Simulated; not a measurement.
# LuC₂: what the fields show

The calculation's input:

```
crystal:
  lattice:
    - [-1.782956, 1.782956, 3.02895]
    - [1.782956, -1.782956, 3.02895]
    - [1.782956, 1.782956, -3.02895]
  atoms:
    - { symbol: Lu, position: [-0.006424, -0.010404, -0.014592] }
    - { symbol: C, position: [0.380568, 0.376231, -0.01282] }
    - { symbol: C, position: [0.597005, 0.616828, 0.003921] }
hamiltonian:
  xc: pbesol
  pseudopotentials: { kind: paw }
kpoints:
  mp_grid: { grid: [10, 10, 10] }
scf:
  occupations: { method: fermi_dirac, width: 0.05 }
output:
  forces: true
  stress: true
  eigenvalues: true
  write_density: true
  write_potential: true
  elf: true
  volumetric_format: npy
```

Run with:

```sh
dft run input.yaml --threads 2 --pin off --max-ram 5632MiB --backend cpu --events-out ev --progress --plain --runs-dir out
```

Below, planes, directions and counts refer to the standardised cell (a = 7.03 Å, b = 3.57 Å, c = 3.57 Å, α = 90.00°, β = 120.48°, γ = 90.00°).

Space group P1; a structure from a database of computed crystals, not necessarily the ambient phase; changed on purpose from its base cell (atoms moved at random by about 0.05 A); not relaxed (largest force 1.6 eV/Å); computed pressure about −7 GPa in this cell.

Theory: Kohn-Sham DFT of a periodic cell, PBEsol, built-in PAW.

In a PAW calculation such maps are meaningful between the atoms, not at the nuclei.

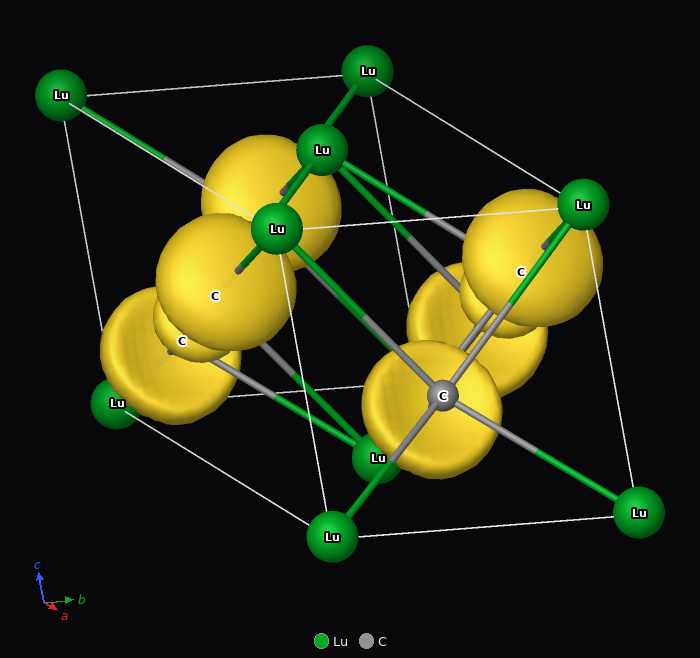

Figure 1. Isosurface of the electron localisation function at 0.8 (yellow), seen slightly off an axis. Only the valence region is drawn (cores and ρ < 0.01 e/Å³ removed). Sticks mark near contacts.

What do the ELF domains correspond to?

The ELF exceeds this value in two regions between bonded C–C atoms and four lobes of the valence shell of C pointing towards Lu, counted in one cell of 6 atoms. Regions shared between cells count once.


C–C (1.34 Å): the ELF peaks at about 0.90 between the atoms. Lu–C (2.34 Å): the ELF peaks at about 0.90 in the valence shell of C, 0.7 Å from its nucleus, and is about 0.20 at the midpoint: no localised pair shows between them.

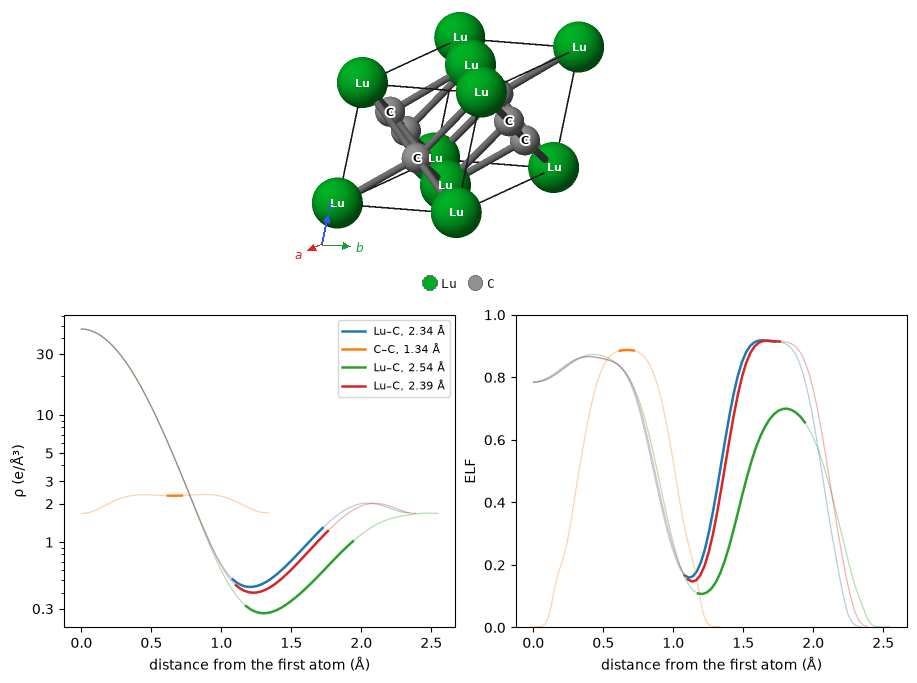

Figure 2. Valence pseudo-density and ELF along straight lines between neighbouring atoms. Thin, pale parts lie inside the atomic spheres. The structure is drawn too.

Compare the contacts.

Lu–C (2.34 Å): ρ at the midpoint is about 0.45 e/Å³; the ELF peaks at about 0.90 in the valence shell of C, 0.7 Å from its nucleus, and is about 0.20 at the midpoint: no localised pair shows between them.
C–C (1.34 Å): the density is about 2.3 e/Å³ at the midpoint; the ELF peaks at about 0.90 between the atoms.
Lu–C (2.54 Å): ρ is about 0.28 e/Å³ halfway; the ELF peaks at about 0.70 in the valence shell of C, 0.7 Å from its nucleus, and is about 0.10 at the midpoint: no shared electron pair shows on this line.
Lu–C (2.39 Å): the density is about 0.4 e/Å³ at the midpoint; the ELF peaks at about 0.90 in the valence shell of C, 0.7 Å from its nucleus, and is about 0.15 at the midpoint: no shared electron pair shows on this line.

Metal or insulator at this level of theory?

It has no gap at the Fermi level at this level of theory.

Timing: the PBEsol single point behind this (3 atoms in its input) took 25 s of wall time on 2 threads of AMD EPYC 7R43 (Zen 3), with a peak memory of 0.72 GiB. The host was shared with other jobs. The program was a development build.
